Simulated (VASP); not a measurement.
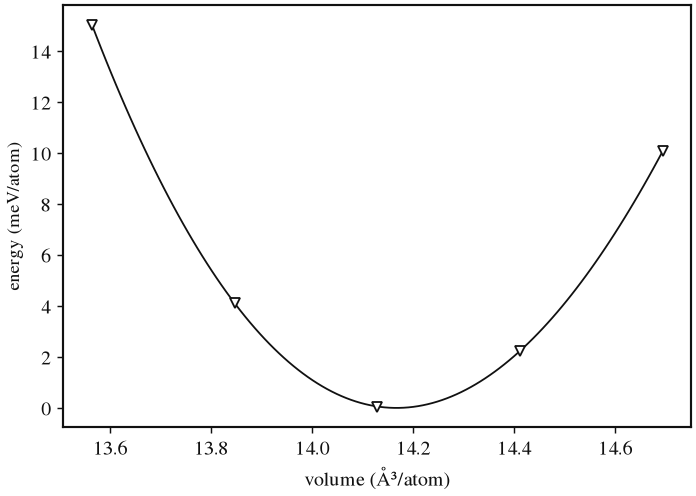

The picture above shows the energy against volume.

Calculation (VASP 6.6.1): plane-wave DFT, no spin polarisation; energies at scaled volumes of the given cell, shape and fractions fixed, counted from the fit's minimum, third-order Birch-Murnaghan fit. Level: LDA.

Question: For which of these solids was it computed?
A. SiO₂, P4_32_12 (No. 96)
B. SnSe, Fm-3m (No. 225)
C. BiTe, Fm-3m (No. 225)
D. Au, Cmcm (No. 63)

Answer: A, SiO₂: energy from 0.05 meV/atom to 15.04 meV/atom, V0 14.17 Å³/atom, B0 175 GPa. The others give: SnSe, energy from 0.00 meV/atom to 8.47 meV/atom, V0 25.64 Å³/atom, B0 60.3 GPa; BiTe, energy from 0.01 meV/atom to 9.51 meV/atom, V0 32.16 Å³/atom, B0 55.2 GPa; Au, energy from 0.00 meV/atom to 17.27 meV/atom, V0 16.68 Å³/atom, B0 189 GPa.

For Au, limits of the calculation: spin-orbit coupling left out, heavy elements; the atomic fractions, and in a volume scan the shape, are frozen while scaling, which makes layered, chain and framework solids too stiff.

For BiTe, limits of the calculation: spin-orbit coupling left out, heavy elements.

For SiO₂, limits of the calculation: the atomic fractions, and in a volume scan the shape, are frozen while scaling, which makes layered, chain and framework solids too stiff.

Timing: 22 timed runs behind this (LDA equation of state; inputs of 2 to 12 atoms) needed 6.6 s to 3.3 min of wall time each (median 21 s), on 1 to 4 MPI ranks of Intel Xeon Platinum 8488C (Sapphire Rapids) or Intel Xeon Platinum 8559C (Emerald Rapids). Launch command of the longest: `mpirun -np 4 vasp_std > vasp.out`. The hosts were shared with other jobs.
